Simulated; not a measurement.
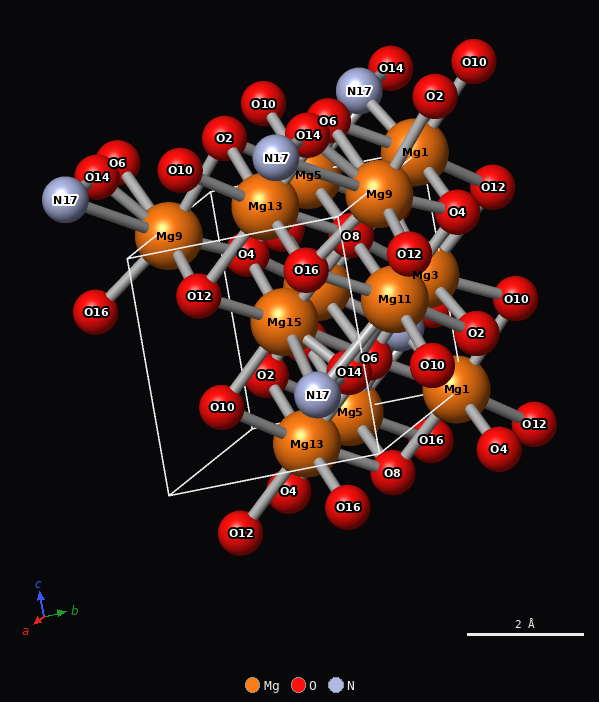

**Figure 1.** The structure as given in the input (ball-and-stick view of the cell of the calculation, seen slightly off an axis; bonded neighbours outside the cell are drawn too; atoms are numbered from 1 in the order of the input). An atom can appear more than once, as a periodic image.

Mg₈NO₈: molecular dynamics (part 1 of 5)

System: Mg₈NO₈ (defect cell, 17 atoms in the cell).
Method: DFT PBE, scalar-relativistic, plane waves, PAW, PAW set soft_1.

The structure derives from an entry of the Crystallography Open Database. The run did not end well. It belongs to a series of runs on one base structure; here: dynamics from the last frame of the run before. Figures and captions count atoms from 1; the log counts them from 0 in places.

**Input file**
```yaml
accuracy: low
crystal:
  lattice:
    - [0.0, 3.907, 3.907]
    - [3.907, 0.0, 3.907]
    - [3.907, 3.907, 0.0]
  atoms:
    - { symbol: Mg, position: [0.02637349, -0.01946638, 7.611e-05] }
    - { symbol: O, position: [0.26068522, 0.22097958, 0.25963764] }
    - { symbol: Mg, position: [0.03970046, -0.06396953, 0.49548274] }
    - { symbol: O, position: [0.24550271, 0.22408363, 0.76613686] }
    - { symbol: Mg, position: [0.02216417, 0.47003562, -0.00631255] }
    - { symbol: O, position: [0.26027829, 0.71069476, 0.24716781] }
    - { symbol: Mg, position: [0.03258111, 0.42633883, 0.53148954] }
    - { symbol: O, position: [0.2641276, 0.72572467, 0.76138202] }
    - { symbol: Mg, position: [0.51351095, -0.00317447, -0.0411106] }
    - { symbol: O, position: [0.76345343, 0.2105703, 0.26834798] }
    - { symbol: Mg, position: [0.50875035, -0.01993052, 0.51669268] }
    - { symbol: O, position: [0.77523127, 0.20013241, 0.74326286] }
    - { symbol: Mg, position: [0.50804866, 0.46093167, 5.44e-06] }
    - { symbol: O, position: [0.59861009, 0.75137327, 0.27441392] }
    - { symbol: Mg, position: [0.49601597, 0.45029294, 0.51118239] }
    - { symbol: O, position: [0.76197495, 0.70755275, 0.75863083] }
    - { symbol: "N", position: [-0.14544728, 0.69992965, 0.26054255], spin: 1.0 }
magnetization:
  spin_polarized: true
basis:
  ecutwfc: 420.0
kpoints:
  mp_grid: { grid: [2, 2, 2] }
hamiltonian:
  xc: pbe
  pseudopotentials: { kind: paw, paw: { folder: soft_1 } }
scf:
  occupations: { method: fermi_dirac, width: 0.02 }
  lower_state_search: "off"
md:
  timestep: 1
  n_steps: 150
  ensemble: nvt_nose_hoover
  temperature: 840.0
  initial_velocities: maxwell_boltzmann
  seed: 969753
  nose_hoover: { tau: 50.0, chain_length: 3 }
```

Machine: 1 thread of Arm Neoverse V2, 24 GiB of memory available, shared host.

Run as:
```bash
dft run input.yaml --threads 1 --pin off --max-ram 3072MiB --backend cpu --events-out ev --progress --plain --runs-dir out
```

**Output**
```
Warning: md: disabling space-group detection — thermal motion breaks the input geometry's symmetry, so no spatial operation reduces the k-mesh or symmetrises the density; time reversal is kept, so that k and −k are solved as one point where they differ and the mesh holds both, and exact exchange and, on two spinor components, a DFT+U term hold to it where the run has them: on two components no moment then forms, and a state that bears one, which a typed moment (crystal.atoms[].spin; refused beside efield: under a hybrid functional) reaches, can lie lower, under hf by electronvolts; crystal.symmetry.detect: false (a key that needs symmetry detection or time reversal refuses this as the deck is read) with time_reversal: false beside it drops time reversal too
Engine: dft, aarch64-unknown-linux-gnu
Pseudopotentials: kind: paw
Pseudopotential: Mg, paw, valence charge 10, recommended cutoff 420 eV (normal), [file]
Pseudopotential: O, paw, valence charge 6, recommended cutoff 420 eV (normal), [file]
Pseudopotential: N, paw, valence charge 5, recommended cutoff 420 eV (normal), [file]
Functional definition: PBE
  parameter kappa = 0.804
  parameter beta = 0.06672455060314922
  exchange = pbe_x(kappa = kappa, mu = beta*pi^2/3)
  correlation = pbe_c(beta = beta)
Crystal: 17 atoms, lattice volume = 119.278 Å³
Basis set: ecut = 420 eV, 2277 PW (Γ), exchange–correlation on 80×80×80 points (8 copies of the dense FFT grid, shifted against one another)
Bands: 84, of which v1, the nominal top of the filled ones, is band 67 counted from 1 (66 counted from 0)
Symmetry: 1 space group operations
k-points: 8
Non-local potential: Mg, projectors of the file, l = 0: 3, l = 1: 2, l = 2: 1
Non-local potential: O, projectors of the file, l = 0: 2, l = 1: 2, l = 2: 1
Non-local potential: N, projectors of the file, l = 0: 2, l = 1: 2, l = 2: 1
PAW form: soft (Blöchl's): semilocal exchange-correlation on the pseudo side does not see the compensation charge
PAW one-centre angular grid: Mg, 110 points (default); XC on 64 Gauss nodes
PAW one-centre angular grid: O, 110 points (default); XC on 64 Gauss nodes
PAW one-centre angular grid: N, 110 points (default); XC on 64 Gauss nodes
Initial density: superposition of atomic densities (chi_scale 0.1, normalization cell, long waves kept (reshape's long-wave potential 0.04 eV rms))
Starting moments: Σ|m| = 1 μB on 1 of 17 sites
Initial wavefunctions: pseudopotential atomic-orbital guess
Functional: x = pbe(κ = 0.804, μ = 0.2195149727645171), c = pbe(β = 0.06672455060314922)
SCF iter   1: F=—  HF=-20320.218904 eV  |F-HF|=—  |Δ(HF+E_count)|=         —  Δρ=6.04e-2 (↑5.36e-2 ↓6.04e-2)  dr2=1.04e1  dr2_m=2.91e-1  M=0.690 μB ∫|m|=0.715 μB  β_m=0.30  ethr=3.10e-3  ⟨swp⟩=6.0  Hψ=5710  notcnv=0  defer=25
preconditioner: auto → Resta (q_TF=auto, 2.778 Å⁻¹)  ε∞=3.3  [insulator: Δε(μ)=0.058 eV  Ē_g=18.514 eV  σ=0.020 eV  W_gap=0.61  n_scr=50 (ndim 8)  ℏωp=28.2 eV  f_vac=0.000  D(μ)=2.54/eV (n_scr^D=14)  ε∞_Penn≈3.3]
spin=Collinear: Resta preconditioning applied to the charge; magnetization (m = ρ↑ − ρ↓) channel mixes plain (no charge-response kernel on spin).
SCF iter   2: F=—  HF=-20318.660726 eV  |F-HF|=—  |Δ(HF+E_count)|=    1.56e0  Δρ=3.68e-2 (↑3.68e-2 ↓3.65e-2)  dr2=3.94e0  dr2_m=1.40e-1  M=0.855 μB ∫|m|=0.869 μB  β_m=0.30  ethr=3.10e-3  ⟨swp⟩=2.5  Hψ=2280  notcnv=0  defer=172
preconditioner: auto → Kerker (q_TF=auto, 2.778 Å⁻¹)  [metal: Δε(μ)=0.005 eV  Ē_g=18.433 eV  σ=0.020 eV  W_gap=0.06  n_scr=50 (ndim 8)  ℏωp=28.2 eV  f_vac=0.000  D(μ)=3.88/eV (n_scr^D=26)]
spin=Collinear: Kerker preconditioning applied to the charge; magnetization (m = ρ↑ − ρ↓) channel mixes plain (no charge-response kernel on spin).
SCF iter   3: F=—  HF=-20318.259709 eV  |F-HF|=—  |Δ(HF+E_count)|=   4.01e-1  Δρ=1.92e-2 (↑1.92e-2 ↓1.29e-2)  dr2=5.77e-1  dr2_m=6.07e-2  M=1.000 μB ∫|m|=1.013 μB  β_m=0.30  ethr=2.96e-3  ⟨swp⟩=2.6  Hψ=1937  notcnv=0  defer=172
SCF iter   4: F=—  HF=-20318.364622 eV  |F-HF|=—  |Δ(HF+E_count)|=   1.05e-1  Δρ=7.63e-3 (↑7.54e-3 ↓7.63e-3)  dr2=5.68e-2  dr2_m=3.80e-2  M=1.000 μB ∫|m|=1.016 μB  β_m=0.30  ethr=4.34e-4  ⟨swp⟩=2.1  Hψ=2295  notcnv=0  defer=173
SCF iter   5: F=—  HF=-20318.380205 eV  |F-HF|=—  |Δ(HF+E_count)|=   1.56e-2  Δρ=6.19e-3 (↑4.70e-3 ↓6.19e-3)  dr2=2.34e-2  dr2_m=2.39e-2  M=1.000 μB ∫|m|=1.019 μB  β_m=0.30  ethr=4.27e-5  ⟨swp⟩=2.5  Hψ=2084  notcnv=0  defer=173
SCF iter   6: F=—  HF=-20318.389800 eV  |F-HF|=—  |Δ(HF+E_count)|=   9.60e-3  Δρ=3.92e-3 (↑3.61e-3 ↓3.92e-3)  dr2=4.17e-3  dr2_m=1.44e-2  M=1.000 μB ∫|m|=1.021 μB  β_m=0.30  ethr=1.76e-5  ⟨swp⟩=2.2  Hψ=2350  notcnv=0  defer=173
SCF iter   7: F=—  HF=-20318.394672 eV  |F-HF|=—  |Δ(HF+E_count)|=   4.87e-3  Δρ=3.27e-3 (↑2.73e-3 ↓3.27e-3)  dr2=1.87e-3  dr2_m=9.31e-3  M=1.000 μB ∫|m|=1.024 μB  β_m=0.30  ethr=3.13e-6  ⟨swp⟩=2.0  Hψ=1829  notcnv=0  defer=173
SCF iter   8: F=—  HF=-20318.397189 eV  |F-HF|=—  |Δ(HF+E_count)|=   2.52e-3  Δρ=2.46e-3 (↑2.18e-3 ↓2.46e-3)  dr2=7.09e-4  dr2_m=5.74e-3  M=1.000 μB ∫|m|=1.026 μB  β_m=0.30  ethr=1.41e-6  ⟨swp⟩=2.0  Hψ=2248  notcnv=0  defer=173
Mixer restart at iter 8: flushing history
spin-set hold released at iteration 8 (site moments contracting): the magnetisation degrees of freedom join the quasi-Newton model from the next iteration; the mixer history was flushed
SCF iter   9: F=—  HF=-20318.398865 eV  |F-HF|=—  |Δ(HF+E_count)|=   1.68e-3  Δρ=2.10e-3 (↑1.66e-3 ↓2.10e-3)  dr2=7.17e-4  dr2_m=3.71e-3  M=1.000 μB ∫|m|=1.028 μB  β_m=0.56  ethr=5.33e-7  ⟨swp⟩=2.0  Hψ=1747  notcnv=0  defer=173
SCF iter  10: F=—  HF=-20318.401653 eV  |F-HF|=—  |Δ(HF+E_count)|=   2.79e-3  Δρ=4.48e-4 (↑2.29e-4 ↓4.48e-4)  dr2=2.88e-4  dr2_m=8.27e-5  M=1.000 μB ∫|m|=1.033 μB  β_m=0.71  ethr=5.33e-7  ⟨swp⟩=3.0  Hψ=2241  notcnv=0  defer=173
SCF iter  11: F=—  HF=-20318.401639 eV  |F-HF|=—  |Δ(HF+E_count)|=   1.33e-5  Δρ=9.73e-5 (↑8.06e-5 ↓9.73e-5)  dr2=9.50e-5  dr2_m=9.22e-7  M=1.000 μB ∫|m|=1.034 μB  β_m=0.86  ethr=2.16e-7  ⟨swp⟩=2.0  Hψ=1820  notcnv=0  defer=173
SCF iter  12: F=—  HF=-20318.401619 eV  |F-HF|=—  |Δ(HF+E_count)|=   1.99e-5  Δρ=5.83e-5 (↑4.89e-5 ↓5.83e-5)  dr2=2.80e-5  dr2_m=2.33e-7  M=1.000 μB ∫|m|=1.034 μB  β_m=0.93  ethr=7.14e-8  ⟨swp⟩=2.1  Hψ=1706  notcnv=0  defer=173
SCF iter  13: F=—  HF=-20318.401609 eV  |F-HF|=—  |Δ(HF+E_count)|=   1.08e-5  Δρ=4.16e-5 (↑2.11e-5 ↓4.16e-5)  dr2=3.25e-6  dr2_m=4.24e-7  M=1.000 μB ∫|m|=1.034 μB  β_m=0.96  ethr=2.11e-8  ⟨swp⟩=2.0  Hψ=2084  notcnv=0  defer=173
SCF iter  14: F=—  HF=-20318.401608 eV  |F-HF|=—  |Δ(HF+E_count)|=   6.77e-7  Δρ=1.11e-5 (↑7.28e-6 ↓1.11e-5)  dr2=3.81e-7  dr2_m=1.76e-8  M=1.000 μB ∫|m|=1.034 μB  β_m=0.98  ethr=2.45e-9  ⟨swp⟩=2.0  Hψ=1735  notcnv=0  defer=173
iter 15 did not close the SCF: its close was put off for a magnetic moment that had not settled (scf_convergence_deferred on its scf_iter line)
SCF iter  15: F=-20318.401608 eV  HF=-20318.401608 eV  |F-HF|=2.08e-8  |Δ(HF+E_count)|=   8.40e-8  Δρ=4.56e-6 (↑3.01e-6 ↓4.56e-6)  dr2=4.98e-8  dr2_m=3.16e-9  M=1.000 μB ∫|m|=1.034 μB  β_m=0.99  ethr=7.52e-11  ⟨swp⟩=3.0  Hψ=4762  notcnv=0
SCF iter  16: F=-20318.401608 eV  HF=-20318.401608 eV  |F-HF|=4.22e-9  |Δ(HF+E_count)|=   4.69e-9  Δρ=1.94e-6 (↑1.05e-6 ↓1.94e-6)  dr2=7.86e-9  dr2_m=6.33e-10  M=1.000 μB ∫|m|=1.034 μB  ethr=3.74e-11  ⟨swp⟩=2.0  Hψ=4106  notcnv=0
SCF 1 converged in 16 iterations: F = -20318.401608 eV  dr2 = 7.86e-9
  greatest PAW one-centre occupation: 1.001 electrons in one spin orbital (limit 2), on the Mg atom at site 8 (counted from 0), in its partial waves of l = 1
md step     0: t =     0.00 fs  T =   840.0 K  F+E_penalty+E_count = -20318.40160775 eV  E_kin = 1.737254 eV  conserved = -20316.66435337 eV  (16 SCF iters)
Initial density: handed on by an earlier stage of this run
Starting moments: Σ|m| = 1 μB on 1 of 17 sites; this step starts from the density that it was given
Initial wavefunctions: those handed on with the density
iter 1 solved again at ethr=5.01e-6 eV; its pass at ethr=3.10e-3 eV (dr2=6.66e-3 eV) is discarded
SCF iter   1: F=—  HF=-20318.479109 eV  |F-HF|=—  |Δ(HF+E_count)|=         —  Δρ=1.49e-3 (↑1.49e-3 ↓1.48e-3)  dr2=6.55e-3  dr2_m=1.74e-4  M=1.000 μB ∫|m|=1.034 μB  β_m=0.30  ethr=5.01e-6  ⟨swp⟩=3.0  Hψ=5357  notcnv=0
preconditioner: auto → Resta (q_TF=auto, 2.778 Å⁻¹)  ε∞=3.3  [insulator: Δε(μ)=0.074 eV  Ē_g=18.463 eV  σ=0.020 eV  W_gap=0.73  n_scr=50 (ndim 8)  ℏωp=28.2 eV  f_vac=0.000  D(μ)=1.77/eV (n_scr^D=14)  ε∞_Penn≈3.3]
[...]
spin=Collinear: Resta preconditioning applied to the charge; magnetization (m = ρ↑ − ρ↓) channel mixes plain (no charge-response kernel on spin).
  greatest PAW one-centre occupation: 1.001 electrons in one spin orbital (limit 2), on the Mg atom at site 6 (counted from 0), in its partial waves of l = 1
md step     1: t =     1.00 fs  T =   876.6 K  F+E_penalty+E_count = -20318.47745582 eV  E_kin = 1.812889 eV  conserved = -20316.66455924 eV  (7 SCF iters)
[... from here on the SCF iterations and repeated set-up lines of each step are left out, up to the last step ...]
md step     2: t =     2.00 fs  T =   902.7 K  F+E_penalty+E_count = -20318.53166039 eV  E_kin = 1.866892 eV  conserved = -20316.66469012 eV  (8 SCF iters)
md step     3: t =     3.00 fs  T =   917.3 K  F+E_penalty+E_count = -20318.56222154 eV  E_kin = 1.897207 eV  conserved = -20316.66475467 eV  (9 SCF iters)
md step     4: t =     4.00 fs  T =   920.0 K  F+E_penalty+E_count = -20318.56814375 eV  E_kin = 1.902750 eV  conserved = -20316.66481378 eV  (10 SCF iters)
md step     5: t =     5.00 fs  T =   910.6 K  F+E_penalty+E_count = -20318.54901315 eV  E_kin = 1.883168 eV  conserved = -20316.66480347 eV  (7 SCF iters)
md step     6: t =     6.00 fs  T =   889.4 K  F+E_penalty+E_count = -20318.50560643 eV  E_kin = 1.839321 eV  conserved = -20316.66466656 eV  (6 SCF iters)
md step     7: t =     7.00 fs  T =   857.7 K  F+E_penalty+E_count = -20318.44059527 eV  E_kin = 1.773926 eV  conserved = -20316.66440620 eV  (6 SCF iters)
md step     8: t =     8.00 fs  T =   817.9 K  F+E_penalty+E_count = -20318.35856712 eV  E_kin = 1.691610 eV  conserved = -20316.66404649 eV  (6 SCF iters)
md step     9: t =     9.00 fs  T =   772.9 K  F+E_penalty+E_count = -20318.26567073 eV  E_kin = 1.598550 eV  conserved = -20316.66362829 eV  (6 SCF iters)
md step    10: t =    10.00 fs  T =   726.2 K  F+E_penalty+E_count = -20318.16895962 eV  E_kin = 1.501811 eV  conserved = -20316.66320475 eV  (6 SCF iters)
md step    11: t =    11.00 fs  T =   681.0 K  F+E_penalty+E_count = -20318.07555552 eV  E_kin = 1.408520 eV  conserved = -20316.66282407 eV  (6 SCF iters)
md step    12: t =    12.00 fs  T =   640.7 K  F+E_penalty+E_count = -20317.99186100 eV  E_kin = 1.325082 eV  conserved = -20316.66252076 eV  (6 SCF iters)
md step    13: t =    13.00 fs  T =   607.6 K  F+E_penalty+E_count = -20317.92297848 eV  E_kin = 1.256608 eV  conserved = -20316.66231288 eV  (7 SCF iters)
md step    14: t =    14.00 fs  T =   583.4 K  F+E_penalty+E_count = -20317.87239414 eV  E_kin = 1.206598 eV  conserved = -20316.66220317 eV  (7 SCF iters)
md step    15: t =    15.00 fs  T =   569.0 K  F+E_penalty+E_count = -20317.84189180 eV  E_kin = 1.176852 eV  conserved = -20316.66218931 eV  (9 SCF iters)
md step    16: t =    16.00 fs  T =   564.5 K  F+E_penalty+E_count = -20317.83157658 eV  E_kin = 1.167493 eV  conserved = -20316.66227074 eV  (9 SCF iters)
md step    17: t =    17.00 fs  T =   569.1 K  F+E_penalty+E_count = -20317.83990765 eV  E_kin = 1.177002 eV  conserved = -20316.66244619 eV  (10 SCF iters)
md step    18: t =    18.00 fs  T =   581.3 K  F+E_penalty+E_count = -20317.86378207 eV  E_kin = 1.202320 eV  conserved = -20316.66269299 eV  (9 SCF iters)
md step    19: t =    19.00 fs  T =   599.2 K  F+E_penalty+E_count = -20317.89889940 eV  E_kin = 1.239202 eV  conserved = -20316.66297678 eV  (7 SCF iters)
md step    20: t =    20.00 fs  T =   620.1 K  F+E_penalty+E_count = -20317.94016522 eV  E_kin = 1.282558 eV  conserved = -20316.66330892 eV  (8 SCF iters)
md step    21: t =    21.00 fs  T =   641.7 K  F+E_penalty+E_count = -20317.98209378 eV  E_kin = 1.327061 eV  conserved = -20316.66353616 eV  (8 SCF iters)
md step    22: t =    22.00 fs  T =   667.5 K  F+E_penalty+E_count = -20318.03283237 eV  E_kin = 1.380474 eV  conserved = -20316.66403739 eV  (60 SCF iters)
md step    23: t =    23.00 fs  T =   682.6 K  F+E_penalty+E_count = -20318.06052105 eV  E_kin = 1.411651 eV  conserved = -20316.66410352 eV  (12 SCF iters)
md step    24: t =    24.00 fs  T =   691.3 K  F+E_penalty+E_count = -20318.07467433 eV  E_kin = 1.429733 eV  conserved = -20316.66404007 eV  (13 SCF iters)
md step    25: t =    25.00 fs  T =   693.6 K  F+E_penalty+E_count = -20318.07525390 eV  E_kin = 1.434471 eV  conserved = -20316.66402200 eV  (11 SCF iters)
md step    26: t =    26.00 fs  T =   689.7 K  F+E_penalty+E_count = -20318.06271026 eV  E_kin = 1.426458 eV  conserved = -20316.66387116 eV  (10 SCF iters)
md step    27: t =    27.00 fs  T =   680.7 K  F+E_penalty+E_count = -20318.03918437 eV  E_kin = 1.407723 eV  conserved = -20316.66367006 eV  (10 SCF iters)
md step    28: t =    28.00 fs  T =   667.8 K  F+E_penalty+E_count = -20318.00767334 eV  E_kin = 1.381198 eV  conserved = -20316.66346326 eV  (10 SCF iters)
md step    29: t =    29.00 fs  T =   652.7 K  F+E_penalty+E_count = -20317.97125016 eV  E_kin = 1.349902 eV  conserved = -20316.66329590 eV  (10 SCF iters)
md step    30: t =    30.00 fs  T =   636.5 K  F+E_penalty+E_count = -20317.93241197 eV  E_kin = 1.316317 eV  conserved = -20316.66318194 eV  (10 SCF iters)
md step    31: t =    31.00 fs  T =   620.0 K  F+E_penalty+E_count = -20317.89286055 eV  E_kin = 1.282172 eV  conserved = -20316.66309726 eV  (12 SCF iters)
md step    32: t =    32.00 fs  T =   607.7 K  F+E_penalty+E_count = -20317.86200169 eV  E_kin = 1.256789 eV  conserved = -20316.66313894 eV  (60 SCF iters)
md step    33: t =    33.00 fs  T =   592.4 K  F+E_penalty+E_count = -20317.82446768 eV  E_kin = 1.225136 eV  conserved = -20316.66301392 eV  (12 SCF iters)
md step    34: t =    34.00 fs  T =   578.4 K  F+E_penalty+E_count = -20317.78939951 eV  E_kin = 1.196205 eV  conserved = -20316.66285343 eV  (12 SCF iters)
md step    35: t =    35.00 fs  T =   566.8 K  F+E_penalty+E_count = -20317.75911032 eV  E_kin = 1.172319 eV  conserved = -20316.66267156 eV  (11 SCF iters)
md step    36: t =    36.00 fs  T =   559.0 K  F+E_penalty+E_count = -20317.73626136 eV  E_kin = 1.156159 eV  conserved = -20316.66248710 eV  (10 SCF iters)
md step    37: t =    37.00 fs  T =   556.3 K  F+E_penalty+E_count = -20317.72354553 eV  E_kin = 1.150439 eV  conserved = -20316.66233292 eV  (11 SCF iters)
md step    38: t =    38.00 fs  T =   559.6 K  F+E_penalty+E_count = -20317.72319199 eV  E_kin = 1.157426 eV  conserved = -20316.66224705 eV  (11 SCF iters)
md step    39: t =    39.00 fs  T =   569.8 K  F+E_penalty+E_count = -20317.73639757 eV  E_kin = 1.178382 eV  conserved = -20316.66225716 eV  (11 SCF iters)
md step    40: t =    40.00 fs  T =   586.6 K  F+E_penalty+E_count = -20317.76289289 eV  E_kin = 1.213127 eV  conserved = -20316.66237305 eV  (11 SCF iters)
md step    41: t =    41.00 fs  T =   609.2 K  F+E_penalty+E_count = -20317.80076688 eV  E_kin = 1.259859 eV  conserved = -20316.66258690 eV  (12 SCF iters)
md step    42: t =    42.00 fs  T =   635.9 K  F+E_penalty+E_count = -20317.84655773 eV  E_kin = 1.315223 eV  conserved = -20316.66287813 eV  (12 SCF iters)
md step    43: t =    43.00 fs  T =   664.6 K  F+E_penalty+E_count = -20317.89554677 eV  E_kin = 1.374580 eV  conserved = -20316.66321871 eV  (12 SCF iters)
```
